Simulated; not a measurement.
**TiCo: densities and their changes**

Space group Pm-3m; spin-polarised. Net moment 0.9 μB in the 2-atom cell of the calculation; not all magnetic orders were tried. The cell comes from a database of computed structures, not from a measurement.

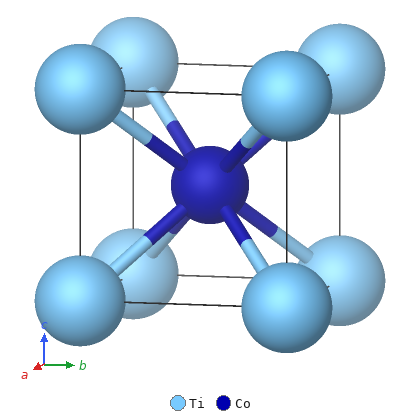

The conventional cell.

Input file:

```
crystal:
  lattice:
    - [2.98611099, 0.0, 0.0]
    - [0.0, 2.98611099, 0.0]
    - [0.0, 0.0, 2.98611099]
  atoms:
    - { symbol: Ti, position: [0.0, 0.0, 0.0], spin: -1.0 }
    - { symbol: Co, position: [0.5, 0.5, 0.5], spin: 3.0 }
magnetization:
  spin_polarized: true
basis:
  ecutwfc: 420
  fft_grid_basis: typed
kpoints:
  mp_grid: { grid: [12, 12, 12] }
hamiltonian:
  xc: pbe
  pseudopotentials: { kind: paw }
scf:
  occupations: { method: gaussian, width: 0.05 }
output:
  forces: true
  stress: true
  eigenvalues: true
  bader: true
  write_density: true
  volumetric_format: npy
  populations: true
  elf: true
```

Run with:

```sh
dft run input.yaml --threads 2 --pin off --max-ram 4096MiB --backend cpu --events-out ev --progress --plain --runs-dir out
```

The picture shows the conventional cell (a = 2.99 Å, b = 2.99 Å, c = 2.99 Å, α = 90.00°, β = 90.00°, γ = 90.00°).

The calculation used an electronic-structure code, DFT PBE, scalar-relativistic, plane waves, PAW.

Core electrons are frozen (PAW), so the maps are meaningful between the atoms, not at the nuclei.

### 1. Bonding charge

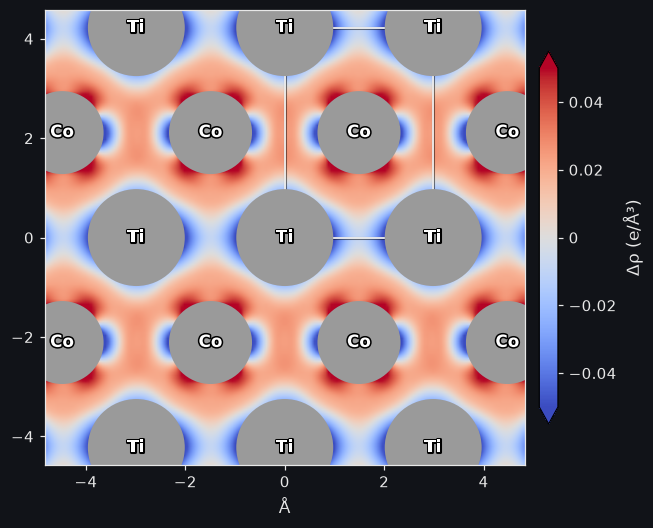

Density of the crystal less the sum of free-atom densities: a map on the (110) plane of the conventional cell, with grey discs over the atomic cores. Cores are masked to 1.0 Å (Ti) and 0.8 Å (Co).

**Where does charge go when the atoms form this crystal?**

Co–Ti (2.59 Å): Δρ is +0.02 e/Å³ at the midpoint. Ti–Ti (2.99 Å): Δρ is −0.009 e/Å³ at the midpoint. Co–Co (2.99 Å): Δρ is +0.02 e/Å³ at the midpoint. Over the whole cell, outside the masked cores, the largest gain lies at the edge of the masked core of Co, and the largest loss lies there too, in other directions. In all about 0.18 e an atom is rearranged against the free atoms. Bader charges: Ti +1.20 and Co −1.20 e. Among metals such charges hang on how the charge between the atoms is shared out.

### 2. One group of states

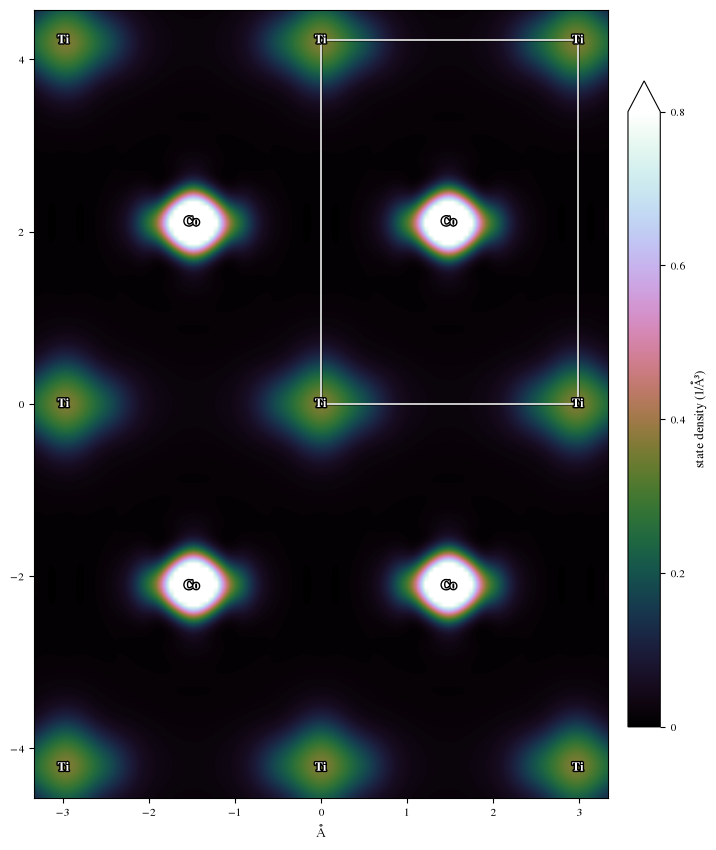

Density of the Kohn–Sham states from −0.25 to +0.25 eV about the Fermi level (the states at the Fermi level), scaled to one electron a cell: a map on the (11̄0) plane of the conventional cell.

**What is the character of these states?**

Projected on a minimal set of atomic orbitals (Löwdin), they are Ti 3d (55 %) and Co 3d (40 %).
- In space (atomic cells sized by Bader volumes) the density divides as Co about 55 % and Ti about 45 %.
- Its net spin polarisation is +31 % (up less down).

### 3. Moving an atom

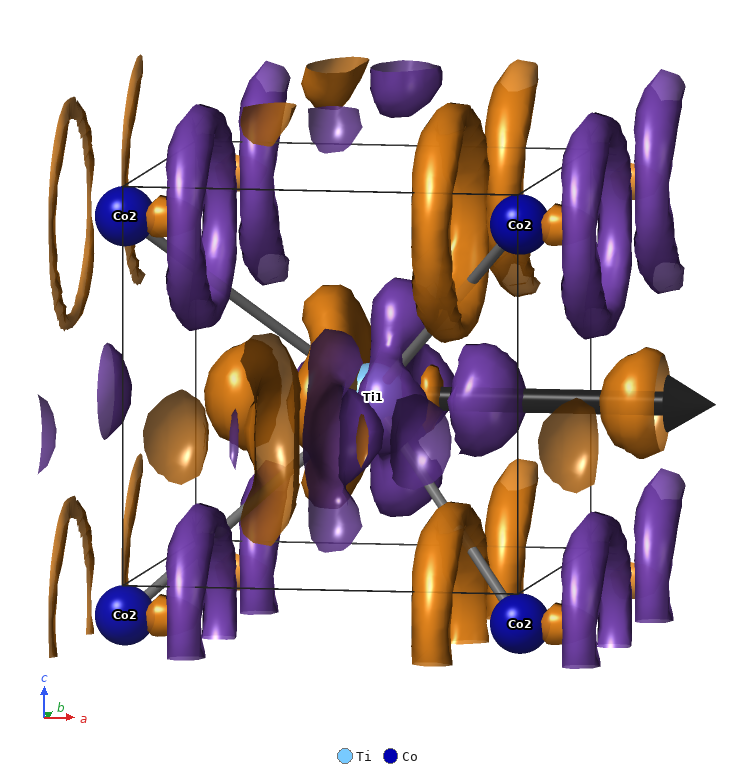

Ti1 was moved by 0.10 Å along [1 0 0] in the axes of the cell drawn (arrow, not to scale). Change of the density less the rigid motion of the neutral atom's own density: orange surfaces at +0.01 and purple ones at −0.01 e/Å³, in the cell of the calculation (origin moved) seen slightly off an axis.

**Describe the electronic response.**

About 0.06 e is rearranged in the cell. Outside the cores the largest gain lies at the edge of the masked core of Ti, and the largest loss lies there too, on other sides.

**How much does the computed force on the atom change?**

The force on it changes by 0.49 eV/Å along the move, against it: a stiffness of about 4.9 eV/Å² for this sublattice shift.

### 4. Change of volume

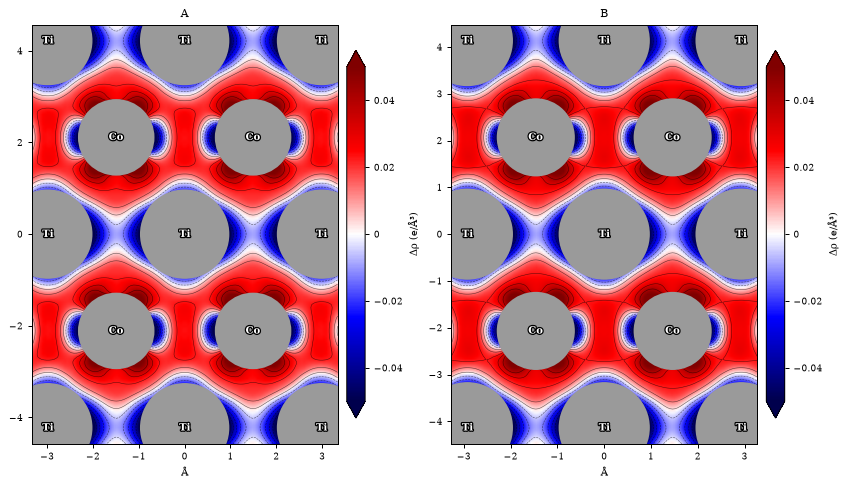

TiCo: deformation density on the (011̄) plane of the conventional cell at two volumes, with the same fractional coordinates and one colour scale. Grey discs cover the cores. Panel B has 94 % of the volume of panel A.

**What changes between the database cell and the scaled one?**

From A to B, Co–Ti goes from 2.59 to 2.53 Å, and Δρ at its midpoint from +0.02 to +0.019 e/Å³. From A to B, Co–Co goes from 2.99 to 2.93 Å, and Δρ at its midpoint from +0.02 to +0.03 e/Å³. The pressure is 0 GPa in A and 11 GPa in B. The rearranged charge is 0.18 e an atom in A and 0.18 e in B. The net moment is 0.89 μB a cell in A and 0.76 μB in B.

### 5. Putting it together

The two pressures give a mean stiffness −ΔP/Δln V of about 183 GPa over this range, with the atoms held at their fractional positions.

Time and hardware: 4 timed runs behind this (inputs of 2 atoms) took 5.1 to 42 s of wall time each, on 2 threads of Arm Neoverse N1. The hosts were shared, and the program was a development build.
